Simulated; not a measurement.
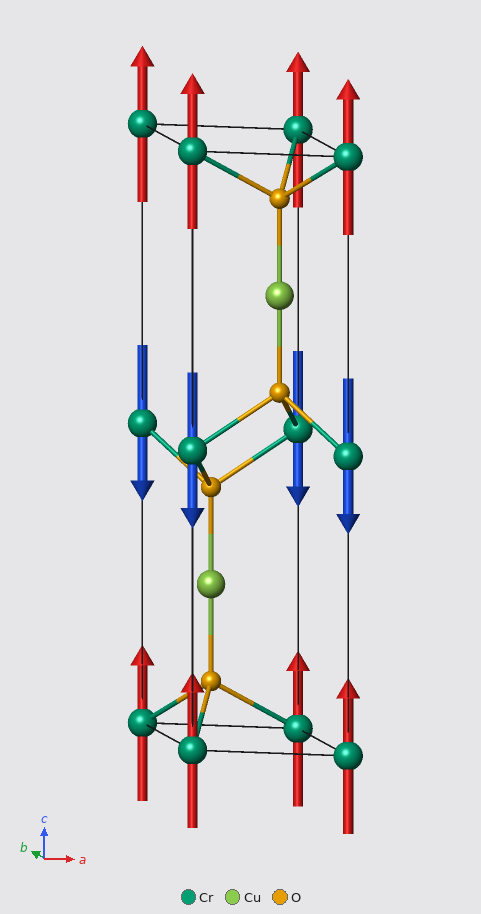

The crystal in a ball-and-stick representation, seen slightly off an axis. Lines trace the edges of the simulation cell. Arrows are the site magnetic moments above 0.25 μB (those induced on non-metal atoms are left out); longer means larger, and red and blue are up and down (without spin-orbit coupling the axis itself is arbitrary).

This is the lowest state found for CrCuO2. Electronic-structure method: unnamed code, DFT, PAW plane waves, r2SCAN. Parameters: plane waves up to 500 eV, a 9×9×2 sampling of the Brillouin zone, Fermi-Dirac smearing of 0.1 eV, collinear spins.

### Characterise the magnetic order.

Antiferromagnetic (within this cell). Site moments: 1 Cr +2.5 μB and 1 Cr −2.5 μB. The net spin moment of the whole cell is 0.0 μB.

The picture shows a structure as deposited in the Crystallography Open Database, scaled to 100.7 % of the listed volume; the geometry isn't optimised. It was the input of a calculation with the program.

The run behind this (8 atoms in its input) took 4.5 min (wall time) on one thread (processor not recorded). The program was a development build.
